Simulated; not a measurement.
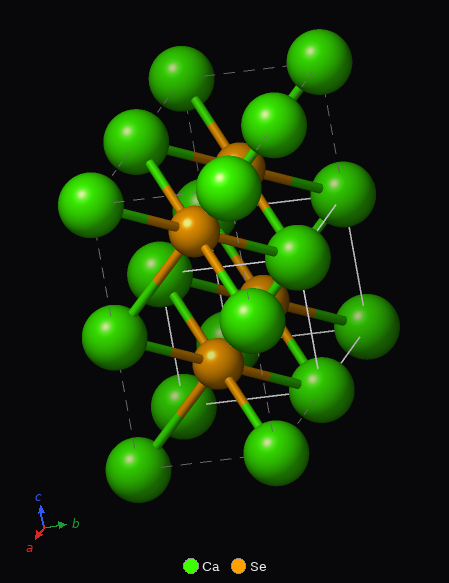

The crystal in a ball-and-stick representation, seen slightly off an axis. The simulation cell (solid box) is repeated to 2×1×2 cells.

The program read this input:
```yaml
crystal:
  lattice:
    - [0.0, 2.9675306064, 2.8227151128]
    - [2.9675306064, 0.0, 2.8227151128]
    - [2.9675306064, 2.9675306064, 0.0]
  atoms:
    - { symbol: Ca, position: [0.0, 0.0, 0.0] }
    - { symbol: Se, position: [0.5, 0.5, 0.5] }
kpoints:
  mp_grid: { grid: [6, 6, 6] }
  band_path:
    path:
      - [0.0, 0.0, 0.0]
      - [0.5, 0.0, 0.5]
      - [0.625, 0.25, 0.625]
      - [0.375, 0.375, 0.75]
      - [0.5, 0.5, 0.5]
      - [0.5, 0.25, 0.75]
      - [0.5, 0.5, 0.0]
    npoints: 1
hamiltonian:
  xc: hse06
scf:
  occupations: { method: fixed }
  n_extra_bands: 4
output:
  forces: true
  stress: true
  eigenvalues: true
```
Run as:
```sh
dft run input.yaml --threads 4 --pin off --max-ram 5529MiB --backend cpu --events-out ev --progress --plain --runs-dir out
```

Calculation details: unnamed code, DFT, HSE06, plane waves, PAW; a kinetic-energy cutoff of 420 eV, a 6×6×6 grid in reciprocal space, no spin polarisation.

What does the calculation say: metal or gapped?

Answer. A semiconductor at this level, with a gap of 2.83 eV, indirect; the smallest direct gap is 3.83 eV.

How far is the cell from zero pressure?

Answer. The computed pressure is 3.4 GPa (compressed: it would expand). The stress isn't hydrostatic: its largest component is 7.8 GPa in size.

It goes back to a structure based on an entry of the Crystallography Open Database. The cell was then strained or its atoms displaced on purpose. A calculation with the program used it as input.

Timing: the HSE06 single point behind this (2 atoms in its input) needed 55 s (wall time) on 4 threads of Intel Xeon Platinum 8488C (Sapphire Rapids), with a peak memory of 1.5 GiB. The host was shared, and the program was a development build.
